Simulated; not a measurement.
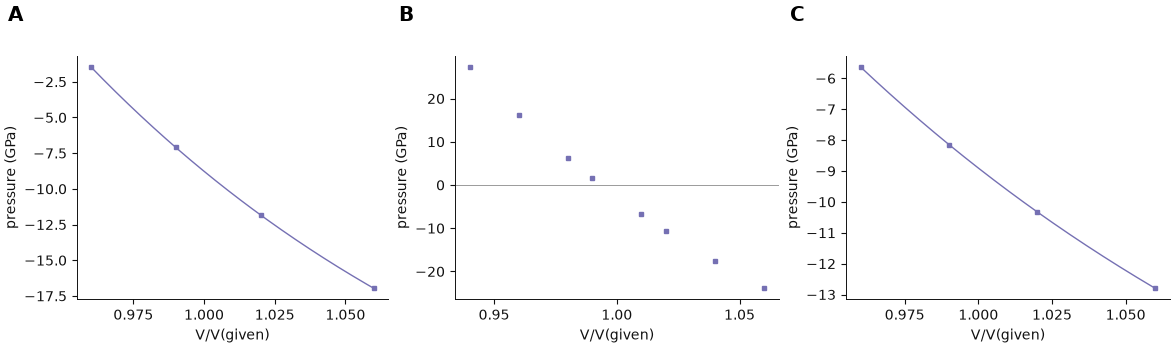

Each panel shows the pressure against V/V(given) for one of these solids: Hf, Im-3m (No. 229), 23.5 Å³/atom; Os, P6_3/mmc (No. 194), 14.0 Å³/atom; TiPt, Pm-3m (No. 221), 16.3 Å³/atom.

Method: periodic Kohn-Sham DFT of a crystal at fixed atoms, scaled to the stated factor times the given cell; pressure positive in compression, energy less spherical unpolarised free atoms. Level: PBEsol.

Q: Match the panels to the solids.

A: A is TiPt (pressure from −17.0 GPa to −1.5 GPa); B is Os (pressure from −23.9 GPa to 27.3 GPa); C is Hf (pressure from −12.797 GPa to −5.632 GPa).

For Hf, limits of the calculation: PAW files made with PBE; no spin-orbit coupling on heavy atoms; the volumes run don't bracket the minimum of the energy, so any equilibrium value is extrapolated.

For Os, limits of the calculation: field gradient without spin-orbit coupling on heavy atoms; no gap: field gradients move with the k mesh; no spin-orbit coupling on heavy atoms; the atomic fractions, and in a volume scan the shape, are frozen while scaling, which makes layered, chain and framework solids too stiff.

For TiPt, limits of the calculation: PAW files made with PBE; no spin-orbit coupling on heavy atoms; the volumes run don't bracket the minimum of the energy, so any equilibrium value is extrapolated.

Run times: 16 timed runs behind this took 3.6 to 34 s of wall time each (median 12 s), on one thread of Arm Neoverse V1 or Arm Neoverse V2. Launch command: `dft run input.yaml --threads 1 --pin off --max-ram 3072MiB --backend cpu --events-out ev --progress --plain --runs-dir out`. The hosts were shared, and the program was a development build.
